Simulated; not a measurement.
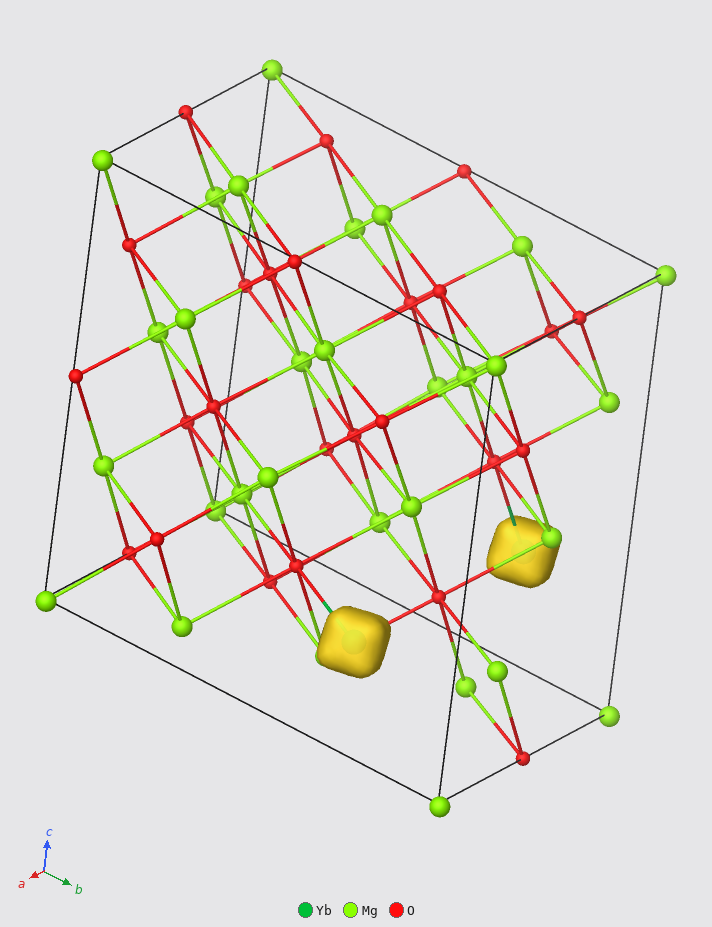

*YbMg15O16 (cell charge +1, with a compensating background) (cell with a defect). Isosurfaces of the magnetisation density (up minus down) at +0.3 (yellow) and −0.3 e/Å³ (cyan), seen slightly off an axis. Sticks mark near contacts.*

Hubbard U of 6 eV on Yb f only; spin-polarised.

Level of theory: DFT PBE+U, scalar-relativistic, plane waves, PAW.

In a PAW calculation such maps are meaningful between the atoms, not at the nuclei.

Q: Where is the spin, and how is it ordered?

A: The largest spin moments sit on Yb: +1.0 μB in one cell of 32 atoms: a single local moment. The cell of the calculation (32 atoms) carries 1.0 μB of net spin moment. Only one sign reaches the isovalue.

Timing: the PBE+U relaxation behind this (32 atoms in its input) took 53 s on 8 threads of Intel Xeon at 2.5 GHz (Skylake/Cascade Lake), with a peak memory of 1.3 GiB. The host was shared, and the program was a development build.
